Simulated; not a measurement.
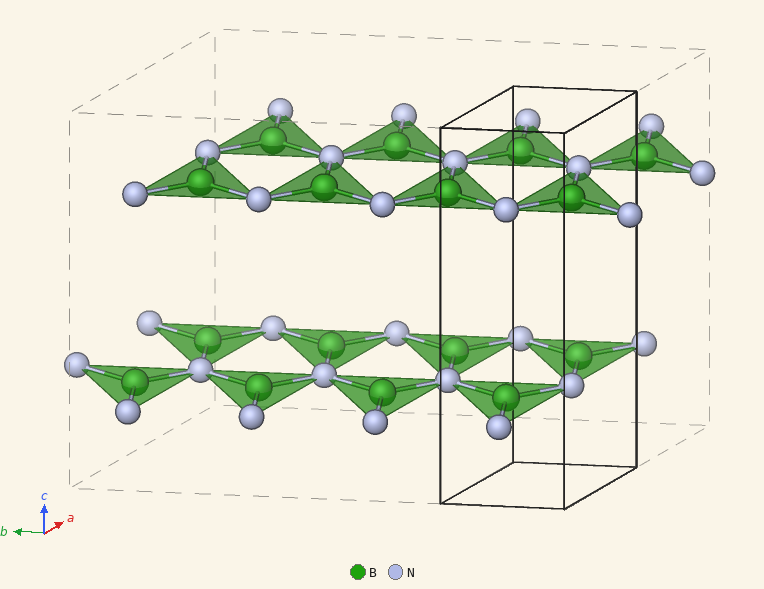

View from a general direction, drawn as a polyhedral model. A 2×4×1 array of cells is drawn; the conventional unit cell has the solid edges. Some atoms of the next cells are drawn as well.

Explain the picture.

- Formula: BN.
- Space group P6_3/mmc (No. 194), lattice primitive hexagonal.
- Content of the cell: 2 B, 2 N (Z = 2).
- The polyhedra are BN3 triangles; they share corners.
- B is linked to three N in a trigonal planar arrangement. The neighbours of N are three B in a trigonal planar arrangement.
- The contacts within bonding distance build BN layers parallel to (001).

Starting structure: a structure listed in the Materials Project. What is shown is the relaxed result from DFT PBE, scalar-relativistic, plane waves, PAW.

Run time: a run of the PBE cell relaxation behind this (4 atoms in its input) took 11 s on 4 threads of Arm Neoverse V1, with a peak memory of 0.34 GiB. The host was shared with other jobs. The program was a development build.
